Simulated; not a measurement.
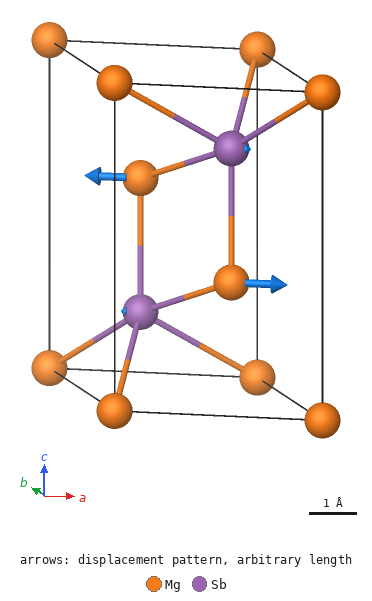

One vibrational mode of crystalline Mg$_{3}$Sb$_{2}$ at the zone centre. Displacements are drawn as blue arrows; their common scale and sign are arbitrary. The picture is a ball-and-stick view of the cell of the calculation, seen slightly off an axis.

All numbers below come from an electronic-structure code, DFT PBEsol, scalar-relativistic, plane waves, PAW.

The input:
```yaml
crystal:
  lattice:
    - [4.550336197, 0.0, 0.0]
    - [-2.2751680985, 3.9407067424, 0.0]
    - [0.0, 0.0, 7.1819798393]
  atoms:
    - { symbol: Mg, position: [0.3333333333, 0.6666666667, 0.6325503344] }
    - { symbol: Mg, position: [0.6666666667, 0.3333333333, 0.3674496656] }
    - { symbol: Mg, position: [0.0, 0.0, 0.0] }
    - { symbol: Sb, position: [0.3333333333, 0.6666666667, 0.2241893187] }
    - { symbol: Sb, position: [0.6666666667, 0.3333333333, 0.7758106813] }
basis:
  ecutwfc: 420
kpoints:
  mp_grid: { grid: [12, 12, 6] }
hamiltonian:
  xc: pbesol
scf:
  occupations: { method: gaussian, width: 0.01 }
output:
  eigenvalues: true
phonons:
  method: dfpt
  eigenvectors: true
```

Launched with:
```bash
dft run input.yaml --threads 2 --pin off --max-ram 7168MiB --backend cpu --events-out ev --progress --plain --runs-dir out
```

Frequencies are those without the non-analytic (LO–TO) term.

**Give the symmetry, activity and frequency of this mode.**

This is the E_g mode (doubly degenerate; one member of the set is drawn) at 240 cm⁻¹, optical level 7 of 8, counted from below, Raman-active by symmetry. The Mg (1a) atoms stay at rest; atoms of one kind move against one another, with no net shift of any sublattice; the kinetic energy is shared as Mg 92 %, Sb 8 %.

Cost: the PBEsol phonon run behind this took 6.9 min (wall time) on 2 threads of Arm Neoverse V1, with a peak memory of 3.1 GiB. The host was shared with other jobs. The program was a development build.
